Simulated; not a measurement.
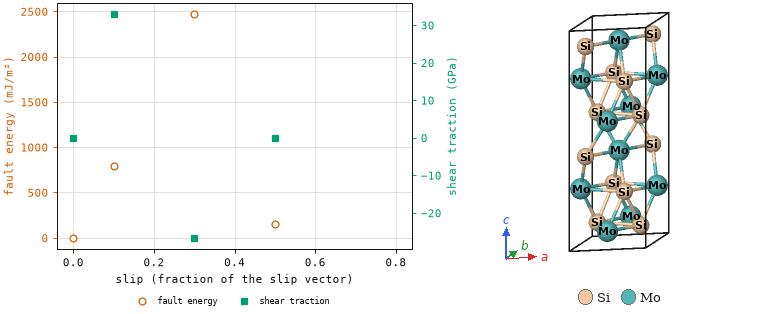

The plot gives the computed fault energy and shear traction against slip for Si₂Mo, space group P6_222 (No. 180). The cell is drawn beside the plot.

The given structure:
```yaml
crystal:
  lattice:
    - [-4.57444, 0.00000, 0.00000]
    - [-2.28722, -3.96158, 0.00000]
    - [0.00000, 0.00000, 13.13311]
  atoms:
    - { symbol: Si, position: [0.67166, 0.16417, 0.25002] }
    - { symbol: Si, position: [0.67166, 0.16417, 0.75002] }
    - { symbol: Si, position: [0.83583, 0.83583, 0.91668] }
    - { symbol: Si, position: [0.83583, 0.83583, 0.41668] }
    - { symbol: Si, position: [0.83583, 0.32834, 0.08335] }
    - { symbol: Si, position: [0.83583, 0.32834, 0.58335] }
    - { symbol: Si, position: [0.32834, 0.83583, 0.25002] }
    - { symbol: Si, position: [0.32834, 0.83583, 0.75002] }
    - { symbol: Si, position: [0.16417, 0.16417, 0.91668] }
    - { symbol: Si, position: [0.16417, 0.16417, 0.41668] }
    - { symbol: Si, position: [0.16417, 0.67166, 0.08335] }
    - { symbol: Si, position: [0.16417, 0.67166, 0.58335] }
    - { symbol: Mo, position: [0.50000, 0.00000, 0.08335] }
    - { symbol: Mo, position: [0.50000, 0.00000, 0.58335] }
    - { symbol: Mo, position: [0.50000, 0.50000, 0.91668] }
    - { symbol: Mo, position: [0.50000, 0.50000, 0.41668] }
    - { symbol: Mo, position: [0.00000, 0.50000, 0.25002] }
    - { symbol: Mo, position: [0.00000, 0.50000, 0.75002] }
```

Computed with an electronic-structure code: rigid slide of a crystal across a plane by tilting cell vector c, one fault a cell, unrelaxed, by plane-wave density functional theory with PAW datasets, free energies less that of the undisturbed cell; scalar-relativistic. Level: PBEsol, no spin polarisation.

- wave cutoff: 420 eV
- k mesh: 10×10×3
- occupations: Gaussian
- smearing width: 0.15 eV
- k shift: (0, 0, 0) (mesh steps)
- start: relaxed
- height of the cut: 0 (fraction of cell vector c)
- slip vector: (1, 0) (multiples of cell vectors a and b)

The points at slip 0.6 and 0.8 follow from computed ones by symmetry.

The points at slip 0.2, 0.4, 0.6 and 0.8 are left out of the plot. What values does the calculation give there?

| slip (fraction of the slip vector) | fault energy (mJ/m²) | shear traction (GPa) |
| --- | --- | --- |
| 0.2 | 2470.8 | 28.07 |
| 0.4 | 907.5 | −31.08 |
| 0.6 | 907.5 | 31.08 |
| 0.8 | 2470.8 | −28.07 |

Limits of the calculation: odd k mesh can miss points on the zone edge.

Run times: 6 of the runs behind this (PBEsol single point; inputs of 18 atoms) needed 39 s to 2.5 min of wall time each (median 2.5 min), on 2 threads of Arm Neoverse V1. Launch command: `dft run input.yaml --threads 2 --pin off --max-ram 5120MiB --backend cpu --events-out ev --progress --plain --runs-dir out`. The hosts were shared, so the times are rough. The program was a development build.
